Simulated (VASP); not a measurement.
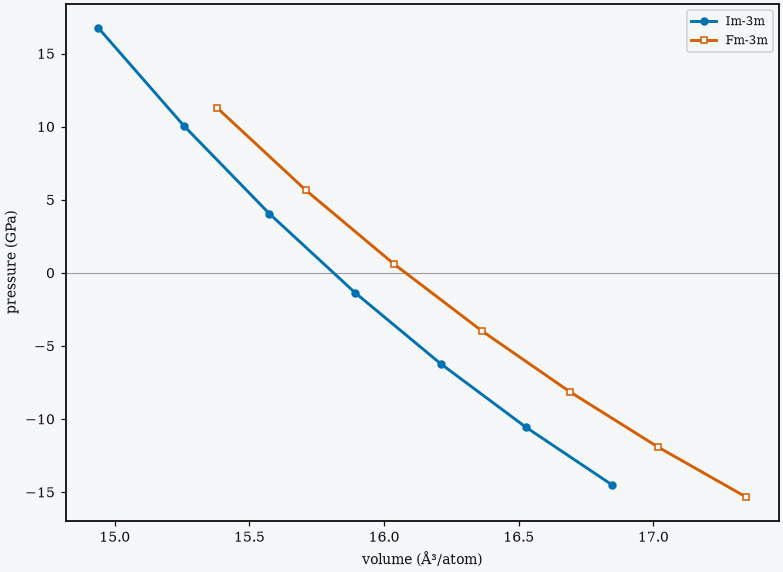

Computed with VASP 6.6.1: plane-wave DFT, no spin polarisation; energies at scaled volumes of the given cell, shape and fractions fixed, counted from the fit's minimum, third-order Birch-Murnaghan fit. Level: PBE.

occupations Fermi–Dirac; smearing width 0.05 eV; potentials VASP PAW PBE potentials, recommended; wave cutoff 520 eV.

Pressure against volume, with one curve for each structure, for Mo.

Settings that differ: Im-3m: k mesh 12×12×12; Fm-3m: k mesh 11×11×11.

The fitted equilibrium volumes, smallest first, are Im-3m 15.813, Fm-3m 16.083 Å³/atom. The fitted bulk moduli, smallest first, are Fm-3m 233.5, Im-3m 261.8 GPa. For Im-3m, the pressure falls from 16.77 GPa at volume 14.94 Å³/atom to −14.49 GPa at 16.85 Å³/atom, and changes sign near 15.81 Å³/atom. For Fm-3m, the pressure falls from 11.27 GPa at volume 15.38 Å³/atom to −15.34 GPa at 17.34 Å³/atom, and changes sign near 16.08 Å³/atom.

Wall time of the runs: PBE single point (2 runs), 6 s each; PBE equation of state (14 runs), 7.1 to 84 s each. They ran on one MPI rank of Intel Xeon Platinum 8559C (Emerald Rapids). This isn't a like-for-like benchmark. The hosts were shared with other jobs, which can slow a run.
